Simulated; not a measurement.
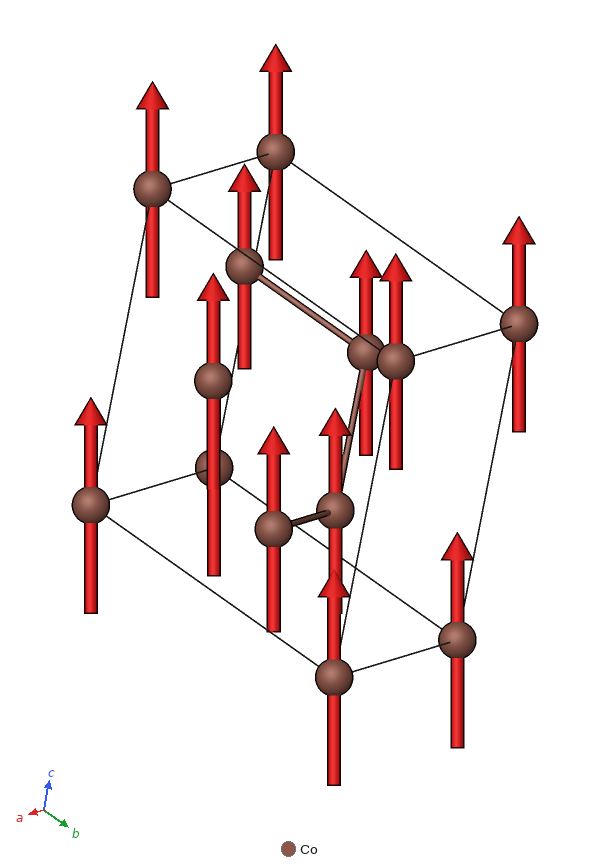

Structure drawing (ball-and-stick), viewed slightly off an axis. The wireframe shows the cell (the run's own, in a reduced setting). Arrows are the site magnetic moments above 0.25 μB; longer means larger, and red and blue are up and down (without spin-orbit coupling the axis itself is arbitrary).

This is the state reached for Co. Electronic-structure method: unnamed code, DFT PBEsol, scalar-relativistic, plane waves, PAW. Parameters: a kinetic-energy cutoff of 420 eV, k-points about 0.13 Å⁻¹ apart, Gaussian smearing of 0.15 eV, collinear spins.

> Describe the spin arrangement.

Ferromagnetic (within this cell). Site moments: 6 Co +1.5 to +1.7 μB. The net spin moment of the whole cell is 9.3 μB.

It goes back to a structure listed in the Materials Project. The cell was then strained or its atoms displaced on purpose. It was run through an electronic-structure code as a DFT input.

At this level of theory the run's own cell isn't at rest (compressed, at 27 GPa), so its distances can differ from those at equilibrium, the more so the softer the solid, and its magnetic state may change on relaxation.

Run time: the PBEsol single point behind this (6 atoms in its input) took 1.7 min of wall time on 2 threads of Arm Neoverse V2, with a peak memory of 1.6 GiB. Command: `dft run input.yaml --threads 2 --pin off --max-ram 5120MiB --backend cpu --events-out ev --progress --plain --runs-dir out`. The host was shared, so the time is rough. The program was a development build.
